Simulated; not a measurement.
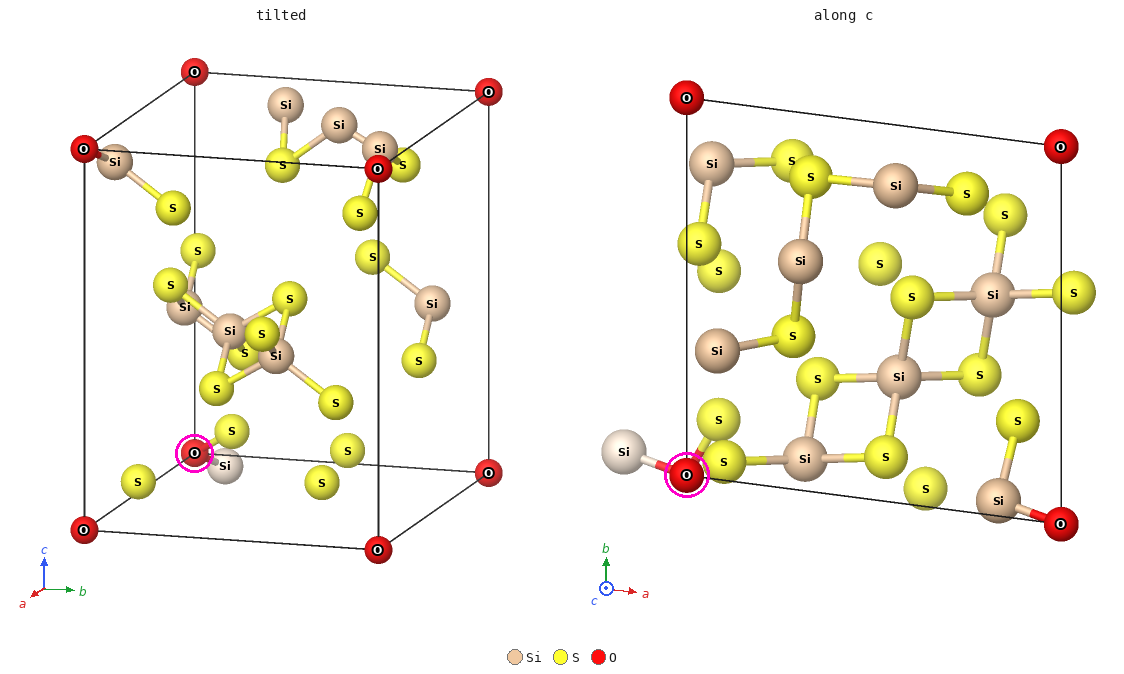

A ball-and-stick rendering, viewed slightly off an axis and along the c axis. One simulation cell is framed, with atoms on its boundary repeated. The neighbours of the ringed atom that lie outside the box are added in fainter colours.

The box has a = 8.476 Å, b = 8.476 Å, c = 11.088 Å, α = 90.00°, β = 90.00°, γ = 97.43°.

Pairs joined by sticks: O–S up to 1.98 Å, O–Si up to 2.05 Å, S–Si up to 2.51 Å (cut-off distances).

The composition is Si8S16O.

Question: What is the topology of the bonding, in broad terms?

Answer: The bonds build SiS2 and Si4S8O chains along [110].

Question: What element is marked by the ring, and how is it coordinated?

Answer: It is the only oxygen atom in the cell, bonded to one Si and one S in a bent arrangement (about 1.7 Å to Si, 1.7 Å to S).

Provenance: a structure listed in the Materials Project, repeated into a supercell with a point defect put in. Later steps of the study changed the cell or its atoms. It was run through an electronic-structure code as a DFT input.

Timing: the PBE path search behind this (25 atoms in its input) took 9.1 min (wall time) on 4 threads of Arm Neoverse V1, with a peak memory of 2.5 GiB. The host was shared with other jobs. The program was a development build.
